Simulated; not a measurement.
# A series of single points on Pb

System: Pb (1 atom in the cell).
Method: Kohn-Sham DFT of a periodic cell, PBE, all-electron LAPW, scalar-relativistic, no spin polarisation.

The 7 runs differ only in the geometry, by an even scaling of the cell at fixed fractional positions. The structure derives from an entry of the Crystallography Open Database.

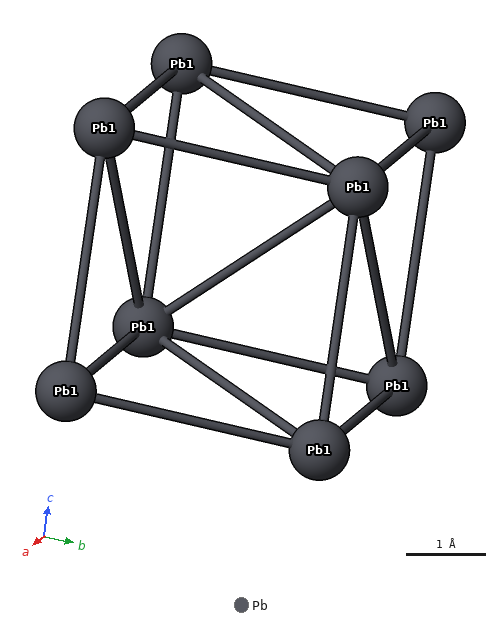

Figure 1. The structure of run 4 (ball-and-stick view of the reduced cell, seen slightly off an axis; atoms are numbered from 1 in the order of the input). An atom can appear more than once, as a periodic image.

## Input of run 4
```yaml
crystal:
  lattice:
    - [0.01933363, 2.46286993, 2.45281136]
    - [2.50285714, -0.00674656, 2.47889155]
    - [2.4813249, 2.46741788, 0.01478568]
  atoms:
    - { symbol: Pb, position: [0.0, 0.0, 0.0] }
kpoints:
  mp_grid: { grid: [9, 9, 9] }
scf:
  occupations: { method: fermi_dirac, width: 0.05 }
hamiltonian:
  xc: pbe
  pseudopotentials: { kind: all_electron, lapw: { basis_error: 0.0005 } }
output:
  forces: true
  stress: true
  eigenvalues: true
```

Command:
```bash
dft run input.yaml --threads 1 --pin off --max-ram 3072MiB --backend cpu --events-out ev --progress --plain --runs-dir out
```

Lattice vectors (Å) and fractional positions of run 4:
```
   0.019334    2.462870    2.452811
   2.502857   -0.006747    2.478892
   2.481325    2.467418    0.014786
Pb  0.000000  0.000000  0.000000
```

Run 3 differs from it as follows:
```diff
-    - [0.01933363, 2.46286993, 2.45281136]
-    - [2.50285714, -0.00674656, 2.47889155]
-    - [2.4813249, 2.46741788, 0.01478568]
+    - [0.0192038702, 2.4463401036, 2.4363490428]
+    - [2.4860589349, -0.0067012797, 2.4622541927]
+    - [2.464671211, 2.4508575295, 0.0146864443]
```

## Results, with one run withheld

| run | volume per atom (Å³) | free energy per atom, from the lowest run given (meV) | pressure (GPa) |
| --- | --- | --- | --- |
| 1 | 28.320 | 63.51 | 6.44 |
| 2 | 28.923 | 41.99 | 5.03 |
| 3 | 29.526 | ? | ? |
| 4 | 30.128 | 13.57 | 2.63 |
| 5 | 30.731 | 5.63 | 1.62 |
| 6 | 31.333 | 1.23 | 0.73 |
| 7 | 31.936 | 0.00 | −0.06 |

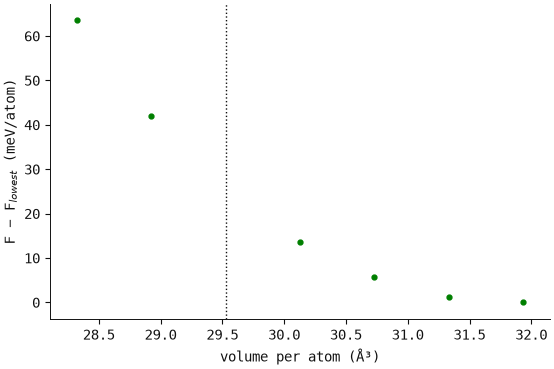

Figure 2. Free energy per atom of the runs given; the dotted line marks run 3.

What should run 3 give?

A cubic polynomial in V^(−2/3) (the Birch–Murnaghan form), fitted to the 6 runs given, misses them by at most 0.01 meV per atom. With x = V^(−2/3) − 0.10315 Å⁻², it reads F = 12.659 + 6919.8 x + 9.6452e+05 x² + 5.3033e+06 x³ (meV per atom). At run 3 it gives 25.52 meV per atom, and the run itself gives 25.53. The slope of the fit gives a pressure −dF/dV of 3.75 GPa there, and the run prints 3.76 GPa. The fit has its minimum at 31.886 Å³ per atom, where V d²F/dV² gives 40 GPa. Cell shape and fractional positions are held, so this is the stiffness under even scaling; the relaxed bulk modulus wasn't computed.

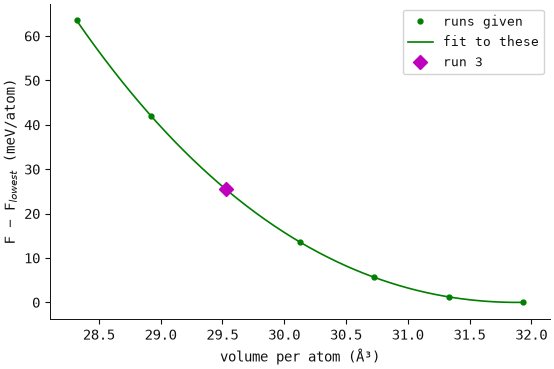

Figure 3. The fit and the withheld run.

## Output, shortened to warnings, some set-up lines, iterations and results (run 3)
```
Basis set: ecut = 174.21612126040466 eV, 169 PW (Γ), FFT grids on a1−a3, a2−a3, a1, exchange–correlation at level 2
Symmetry: 2 space group operations
k-points: 365 of 729
Initial density: superposition of atomic densities (chi_scale 0.1, normalization cell)
[...]
SCF iter   1: F=—  HF=-568066.601129 eV  |F-HF|=—  |Δ(HF+E_count)|=         —  Δρ=3.42e-3  dr2=2.60e-3  ethr=7.13e-6  ⟨swp⟩=3.9  Hψ=54188  notcnv=0
SCF iter   2: F=—  HF=-568066.589690 eV  |F-HF|=—  |Δ(HF+E_count)|=   1.14e-2  Δρ=2.08e-3  dr2=1.21e-3  ethr=7.13e-6  ⟨swp⟩=2.0  Hψ=23739  notcnv=0
SCF iter   3: F=—  HF=-568066.589219 eV  |F-HF|=—  |Δ(HF+E_count)|=   4.71e-4  Δρ=1.39e-3  dr2=6.14e-4  ethr=3.35e-6  ⟨swp⟩=2.0  Hψ=23734  notcnv=0
SCF iter   4: F=—  HF=-568066.589253 eV  |F-HF|=—  |Δ(HF+E_count)|=   3.40e-5  Δρ=7.62e-4  dr2=2.16e-4  ethr=1.70e-6  ⟨swp⟩=2.0  Hψ=23734  notcnv=0
SCF iter   5: F=—  HF=-568066.589321 eV  |F-HF|=—  |Δ(HF+E_count)|=   6.82e-5  Δρ=3.08e-4  dr2=3.84e-5  ethr=5.99e-7  ⟨swp⟩=2.0  Hψ=23734  notcnv=0
SCF iter   6: F=—  HF=-568066.589332 eV  |F-HF|=—  |Δ(HF+E_count)|=   1.08e-5  Δρ=5.36e-5  dr2=6.24e-7  ethr=1.73e-9  ⟨swp⟩=2.1  Hψ=40210  notcnv=0
SCF iter   7: F=-568066.589332 eV  HF=-568066.589332 eV  |F-HF|=3.03e-8  |Δ(HF+E_count)|=   3.90e-7  Δρ=1.26e-5  dr2=3.55e-8  ethr=1.73e-9  ⟨swp⟩=3.0  Hψ=24255  notcnv=0
SCF 1 converged in 7 iterations: F = -568066.589332 eV  dr2 = 3.55e-8
SCF converged after 7 iterations
Free energy (F): -568066.589332 eV
Harris-Foulkes:  -568066.589332 eV  (|F-HF|=3.03e-8)
Internal energy: -568066.586208 eV  (E = F + TS)
E sigma→0 (E₀):  -568066.587770 eV
Entropy (-TS):   -0.003124 eV (-3.124 meV/atom)
Fermi energy:    16.041594 eV
--- Per-component energies (eV) ---
  E_band       = -2177.525720
  E_kinetic    = 654972.442087
  E_xc         = -10580.879561
  E_electrostatic = -1212458.148734  (all electrons and nuclei)
  E_smearing   = -0.003124  (= −TS)
  E_closure    = 0.000000  (closes the sum)
  E_atoms      = -568063.043352  (free atoms, spherical and without spin; not in F)
  Σ components = -568066.589332   (vs F -568066.589332, Δ=0.00e0)
  Basis errors (estimates in eV, not in F): energy 1.0e-4 per atom: plane waves 1.0e-4 (5.0e-5 summed), levels above the bands 1.5e-100, relativity 6.5e-9, radial functions 1.6e-6, core shells 1.8e-9; eigenvalues (radial functions only) 1.4e-5; not estimated: angular momenta, meshes, grids; target …
--- Forces (eV/Å), atoms counted from 1 ---
  atom   1  Pb     0.00000000     0.00000000     0.00000000
  max |Σ_I F_I| component: 0.00e0 eV/Å
--- Stress (GPa, compression-positive) ---
        3.620161       0.051837      -0.620978
        0.051837       3.787785       0.171576
       -0.620978       0.171576       3.863512
  P = ⅓ Tr σ = 3.7572 GPa (37.572 kbar)
```

Notes: Spin–orbit coupling is left out, which matters for Pb.

Time and hardware: 6 timed runs behind this (PBE single point) took 32 to 33 s of wall time each (median 32 s), on one thread of Arm Neoverse V2. The hosts were shared, and the program was a development build.
